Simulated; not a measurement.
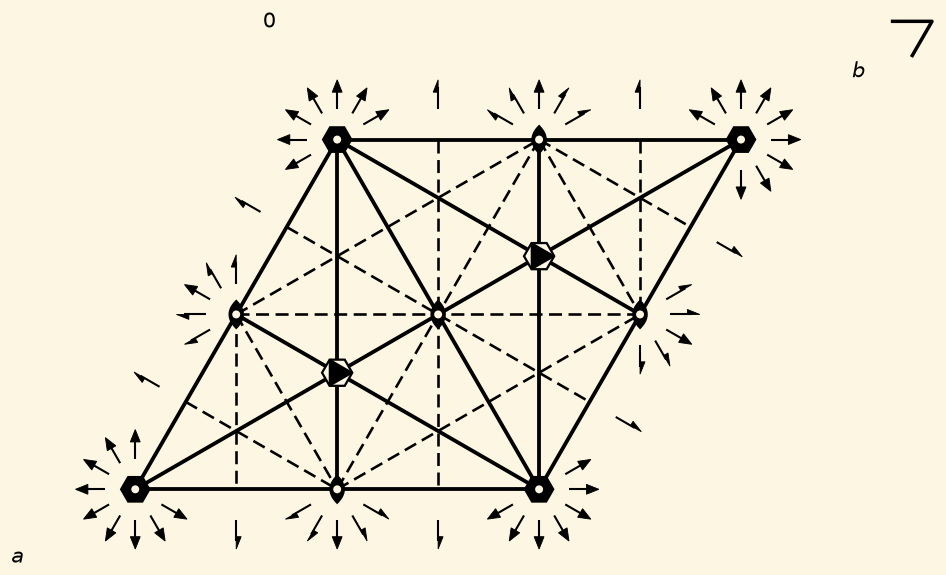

Symmetry elements of a space group, projected down c, computed from the operations of a computed or model structure of composition GdCo5.

Symbols follow the International Tables: origin at the upper left, the third axis towards the viewer; heavy, dashed, dotted, dash-dotted and dash-dot-dot lines are mirror, in-plane glide, out-of-plane glide, diagonal (n; with arrows d) and double (e) glide planes seen edge on; arrows at the rim are 2 (full head) and 2₁ (half head) axes in the plane; the corner sign is a plane parallel to the page; fractions are heights. Handed screw axes carry their printed symbol instead of tails.

Q: Give the Hermann–Mauguin symbol and number.

A: P6/mmm (No. 191); primitive hexagonal, point group 6/mmm, 24 general positions a cell.

Q: List the elements shown.

A: −6 axes along c at (1/3, 2/3), (2/3, 1/3); 6 axes along c at (0, 0); 2 axes along c at (0, 1/2), (1/2, 0), (1/2, 1/2); inversion centres at (0, 0), (0, 1/2), (1/2, 0), (1/2, 1/2); mirror planes holding c and [1 1 0] or [1 2 0] or [2 1 0] or [−1 1 0]; in-plane glide planes holding c and [1 1 0] or [1 2 0] or [2 1 0] or [−1 1 0]; mirror planes normal to a*, at x = 0; b glide planes normal to a*, at x = 1/2; mirror planes normal to b*, at y = 0; a glide planes normal to b*, at y = 1/2; a mirror plane normal to c at height 0; 2 axes along [1 1 0] at height 0; 2 axes along [1 2 0] at height 0; 2 axes along [2 1 0] at height 0; 2 axes along [−1 1 0] at height 0; 2 axes along a at height 0; 2 axes along b at height 0; 2₁ axes along [1 1 0] at height 0; 2₁ axes along [1 2 0] at height 0; 2₁ axes along [2 1 0] at height 0; 2₁ axes along [−1 1 0] at height 0; 2₁ axes along a at height 0; 2₁ axes along b at height 0. Heights repeat every half period; positions are (a, b) fractions, modulo 1.

Cost: the calculation behind this (6 atoms in its input) took 15 s of wall time on 2 threads (processor not recorded). The program was a development build.
